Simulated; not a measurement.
System: RbLaS2, space group R-3m (No. 166), 4 atoms in the primitive cell. The cell is scaled at fixed shape and fractional positions. At 30.54 Å³/atom, a = 4.296 Å, c = 22.930 Å (hexagonal axes). Method: LDA, built-in PAW set, no spin polarisation, no spin-orbit coupling, 7×7×7 k mesh, 420 eV cutoff.

At −2.9 GPa the lowest conduction level lies 3.50 eV (Γ) above the valence top at Γ.

Q: How does this level move from −5.0 GPa to 0.1 GPa?

A: Γ rises by 0.47 eV. A straight line through the points has a slope of +90 at Γ (meV per GPa). The points bend away from straight lines by up to 0.03 eV, so these are means over the range.

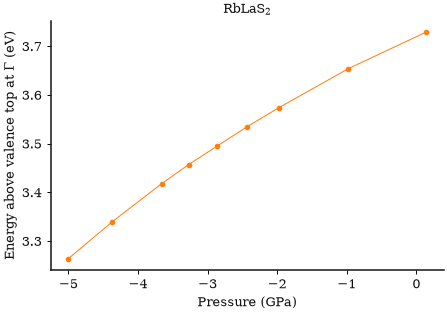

Lowest conduction level at Γ, counted from the valence-band top at Γ.

| pressure | Γ (eV) | volume (Å³/atom) |
| --- | --- | --- |
| −5.0 GPa | 3.26 | 32.37 |
| −4.4 GPa | 3.34 | 31.76 |
| −3.7 GPa | 3.42 | 31.15 |
| −3.3 GPa | 3.46 | 30.85 |
| −2.9 GPa | 3.50 | 30.54 |
| −2.4 GPa | 3.54 | 30.24 |
| −2.0 GPa | 3.57 | 29.93 |
| −1.0 GPa | 3.65 | 29.32 |
| 0.1 GPa | 3.73 | 28.71 |

The smallest gap over all k points computed is 2.51, 2.50, 2.49, 2.48, 2.48, 2.47, 2.46, 2.44 and 2.43 eV in turn; it lies up to 1.30 eV under the lowest value plotted. The PAW data sets were made with another functional. Semilocal functionals put the empty 4f levels of La too low. LDA, GGA and most meta-GGA functionals understate gaps. A mesh with an odd division misses points of the zone boundary, where a smaller gap can lie.

Time and hardware: 9 timed runs behind this (inputs of 4 atoms) took 4.6 to 25 s of wall time each (median 10 s), on one thread of Arm Neoverse V1 or Intel Xeon 6975P-C (Granite Rapids). Launch command: `dft run input.yaml --threads 1 --pin off --max-ram 4096MiB --backend cpu --events-out ev --progress --plain --runs-dir out`. The hosts were shared with other jobs. The program was a development build.
